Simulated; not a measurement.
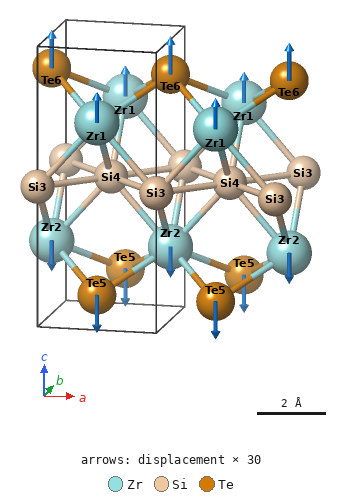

A relaxation of crystalline ZrSiTe (set up in P4/nmm). The starting structure is drawn; blue arrows show the displacements (the part carried along by the change of the cell is left out), 30 times their true length.

The picture is a ball-and-stick view of the cell of the calculation, repeated 2 × 1 × 1 with one cell outlined, seen slightly off an axis.

Case: volume × 0.91, shape and atoms relaxed.

The calculation used DFT PBE+D3(BJ), scalar-relativistic, plane waves, PAW.

Input file:
```yaml
crystal:
  lattice:
    - [3.6355366152, 0.0, 0.0]
    - [0.0, 3.6355366152, 0.0]
    - [0.0, 0.0, 8.5657913657]
  atoms:
    - { symbol: Zr, position: [0.5, 0.0, 0.7391418722] }
    - { symbol: Zr, position: [0.0, 0.5, 0.2608581278] }
    - { symbol: Si, position: [0.0, 0.0, 0.5] }
    - { symbol: Si, position: [0.5, 0.5, 0.5] }
    - { symbol: Te, position: [0.5, 0.0, 0.1244376337] }
    - { symbol: Te, position: [0.0, 0.5, 0.8755623663] }
basis:
  ecutwfc: 420
kpoints:
  mp_grid: { grid: [10, 10, 4] }
hamiltonian:
  xc: pbe
  dispersion: d3bj
scf:
  occupations: { method: gaussian, width: 0.1 }
output:
  forces: true
  stress: true
  eigenvalues: true
  write_density: true
  write_potential: true
  elf: true
  volumetric_format: npy
relax:
  adjacent_minimum: "off"
  f_tol: 0.01
  max_steps: 30
  cell: { stress_tol: 0.1, fix: [volume] }
```

Command:
```bash
dft run input.yaml --threads 1 --pin off --max-ram 2560MiB --backend cpu --events-out ev --progress --plain --runs-dir out
```

What happened in the run?

Answer. The largest moves relative to the cell, 0.039 Å, are those of Te5 and Te6. Te5 goes along −c. Largest moves by element: Te 0.039 Å, Zr 0.032 Å. Si stays in place. The drawn cell changes at constant volume: a = b 3.636 → 3.662 Å (+0.7 %), c 8.566 → 8.441 Å (−1.5 %). Among the contacts that change: Zr1–Te5 3.300 → 3.182 Å, Si3–Si4 2.571 → 2.590 Å, Zr1–Te6 2.824 → 2.837 Å, Zr1–Si3 2.739 → 2.749 Å. The space group stays P4/nmm (No. 129). Over 2 accepted moves (4 points after the start) the energy falls by 1.8 meV per atom. Largest force component: 0.13 eV/Å at the start, 0.0055 eV/Å at the end. The pressure goes from 9.57 to 8.69 GPa. The line search rejected the trial step at point 1 of the run, counted from 0. The SCF was repeated once at an unchanged geometry on a basis and grid sized afresh for the cell, which shifted the energy by less than 0.05 meV per atom at most.

Run time: the PBE+D3(BJ) fixed-volume relaxation behind this (6 atoms in its input) took 61 s (wall time) on one thread of Intel Xeon 6975P-C (Granite Rapids). The host was shared, so the time is rough. The program was a development build.
